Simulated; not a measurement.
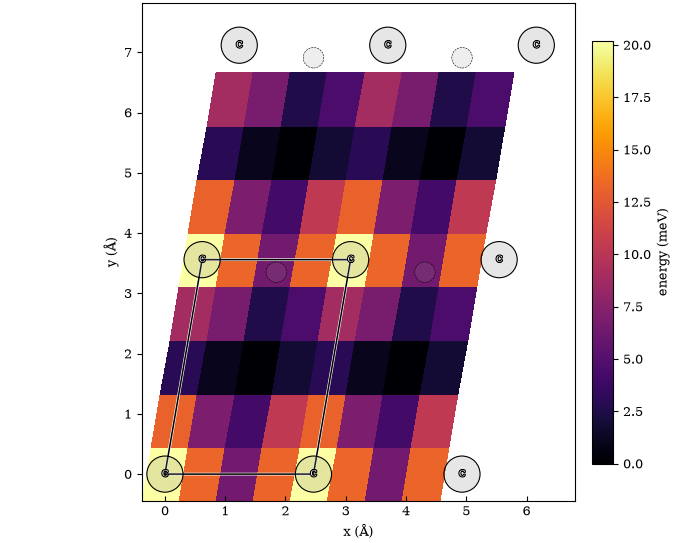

Energy landscape of CO on a C(111) slab cut from the Fmmm phase, its upper half relaxed before the scan (12 atoms of substrate and one adsorbate in a 2 × 1 cell). CO (O end down) is moved over the surface cell at a fixed height above a rigid substrate; the origin of the map has the adsorbate above C11; the height is held at 3.10 Å. Places are given modulo a cell vector. The map is drawn in real space over the plane of the surface. Grid: 4 × 4 points. Places are given in fractions of the 1 × 1 surface cell. Energies are in meV, from the lowest grid point. At a fixed height the lowest place need not be the adsorption site. The calculation used DFT PBE+D3(BJ), scalar-relativistic, plane waves, PAW. Settings: cutoff 420 eV, k-mesh 6×8×1, gaussian smearing 0.05 eV, no spin polarisation.

In the figure: one coloured cell a grid point, labelled circles for the atoms of the top layer and small ones for the second layer, the outline of one cell of the 2 × 2 shown. 

Question: Summarise what can be read from the map.

Answer: The lowest grid point is at the trough between two rows of top atoms, (2/4, 2/4) of the cell vectors. The highest grid point, the top site over a surface C atom, (0/4, 0/4) of the cell vectors, lies 20.2 meV above the lowest.

Time for the 16 points that were run: 17 min on 1 thread of AMD EPYC 7R43 64-Core Processor (Zen 3), on a shared host.

PAW datasets: the set soft_1.
